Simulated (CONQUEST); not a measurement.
**A series of single points on Li$_{2}$S**

System: Li$_{2}$S (Fm-3m, 6 atoms in the cell).
Method: Kohn-Sham DFT of a periodic cell, PBEsol, PseudoDojo NC PBEsol, no spin polarisation (CONQUEST 1.3).

The 7 runs differ only in the geometry, by an even scaling of the cell at fixed fractional positions. The structure derives from an entry of the Crystallography Open Database.

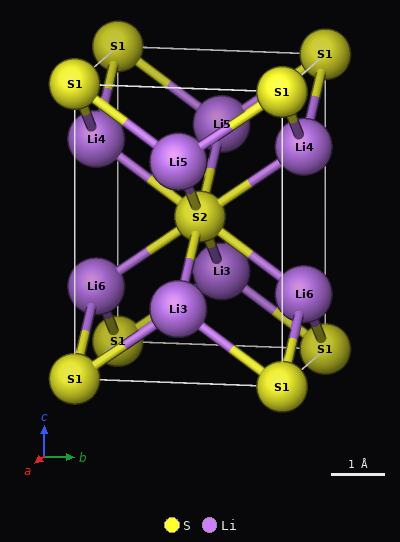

Figure 1. The structure of run 4 (ball-and-stick view of the cell of the calculation, seen slightly off an axis; atoms are numbered from 1 in the order of the input).

**Input of run 4**
```
IO.Title Li2S
IO.Coordinates coords.dat
IO.FractionalAtomicCoords T
IO.Iprint 2
IO.Iprint_init 1
General.NumberOfSpecies 2
General.PseudopotentialType hamann
AtomMove.TypeOfRun static
AtomMove.FullStress T
Grid.PointsAlongX 40
Grid.PointsAlongY 40
Grid.PointsAlongZ 60
DM.SolutionMethod diagon
Diag.MPMesh T
Diag.GammaCentred T
Diag.MPMeshX 7
Diag.MPMeshY 7
Diag.MPMeshZ 5
Diag.kT 0.00183747
minE.SCTolerance 1e-6
SC.MaxIters 100
IO.AtomChargeOutput T
%block ChemicalSpeciesLabel
1 32.070 S
2 6.940 Li
%endblock
```

Command:
```bash
OMP_NUM_THREADS=1 Conquest
```

Lattice vectors (Å) and fractional positions of run 4:
```
   4.022730    0.000000    0.000000
   0.000000    4.022730    0.000000
   0.000000    0.000000    5.689000
S   0.000000  0.000000  0.000000
S   0.500000  0.500000  0.500000
Li  0.000000  0.500000  0.250000
Li  0.500000  0.000000  0.750000
Li  0.000000  0.500000  0.750000
Li  0.500000  0.000000  0.250000
```

Run 2 has the same physical settings and fractional positions; its lattice vectors (Å) are:
```
   3.968363    0.000000    0.000000
   0.000000    3.968363    0.000000
   0.000000    0.000000    5.612112
```

**Results, with one run withheld**

| run | volume per atom (Å³) | free energy per atom, from the lowest run given (meV) | pressure (GPa) | gap on the mesh (eV) |
| --- | --- | --- | --- | --- |
| 1 | 14.423 | 11.40 | 3.42 | 3.20 |
| 2 | 14.730 | ? | ? | ? |
| 3 | 15.037 | 2.18 | 1.42 | 3.24 |
| 4 | 15.344 | 0.29 | 0.56 | 3.26 |
| 5 | 15.650 | 0.00 | −0.24 | 3.27 |
| 6 | 15.957 | 1.13 | −0.92 | 3.29 |
| 7 | 16.264 | 3.56 | −1.58 | 3.30 |

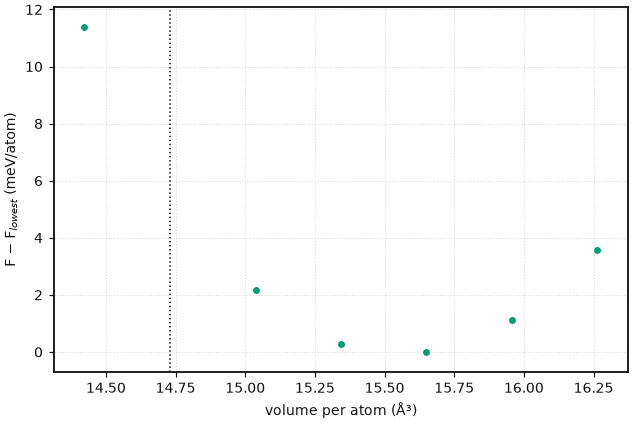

Figure 2. Free energy per atom of the runs given; the dotted line marks run 2.

Estimate the energy of run 2 from the others.

A cubic polynomial in V^(−2/3) (the Birch–Murnaghan form), fitted to the 6 runs given, misses them by under 0.01 meV per atom. With x = V^(−2/3) − 0.16137 Å⁻², it reads F = 0.066012 + 300.26 x + 1.6594e+05 x² + 60679 x³ (meV per atom). At run 2 it gives 5.82 meV per atom, and the run itself gives 5.83. The slope of the fit gives a pressure −dF/dV of 2.39 GPa there, and the run prints 2.40 GPa. The fit has its minimum at 15.557 Å³ per atom, where V d²F/dV² gives 39.1 GPa: the bulk modulus at this level, since symmetry fixes the shape and the positions. The gap on the mesh goes, without turning, from 3.20 eV in run 1 to 3.30 eV in run 7; run 2 has 3.22 eV. These are gaps of this functional on this mesh, which can miss the band edges; they aren't the measured gap.

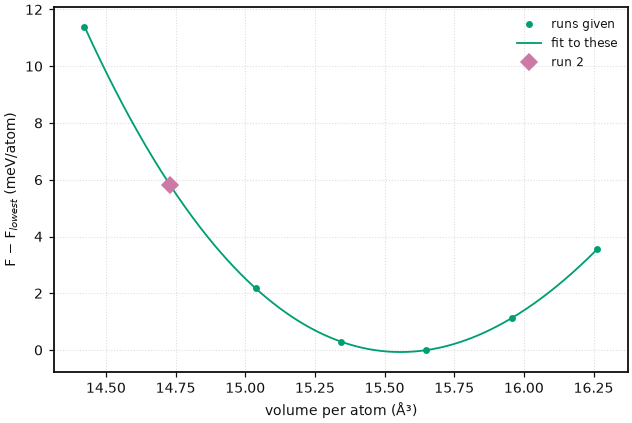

Figure 3. The fit and the withheld run.

**Some lines of the output (run 2)**
```
[...]
      Using Fermi-Dirac smearing
          DFT Total Energy                 :       -50.905746591121826 Ha
          DFT Total Energy                 :       -50.919019619347281 Ha
          DFT Total Energy                 :       -50.919126448814637 Ha
          DFT Total Energy                 :       -50.919133554618313 Ha
          DFT Total Energy                 :       -50.919133542003848 Ha
          DFT Total Energy                 :       -50.919133746277097 Ha
      |* DFT total energy        =       -50.919133746277097 Ha
    force: Average pressure:      2.40485420 GPa
```

Notes: With a small basis of atomic orbitals these values can differ much from converged plane-wave results.

Time and hardware: 7 timed runs behind this (PBEsol equation of state) needed 43 to 52 s of wall time each (median 49 s), on one thread of Intel Xeon 6975P-C (Granite Rapids). The hosts were shared, so the times are rough.
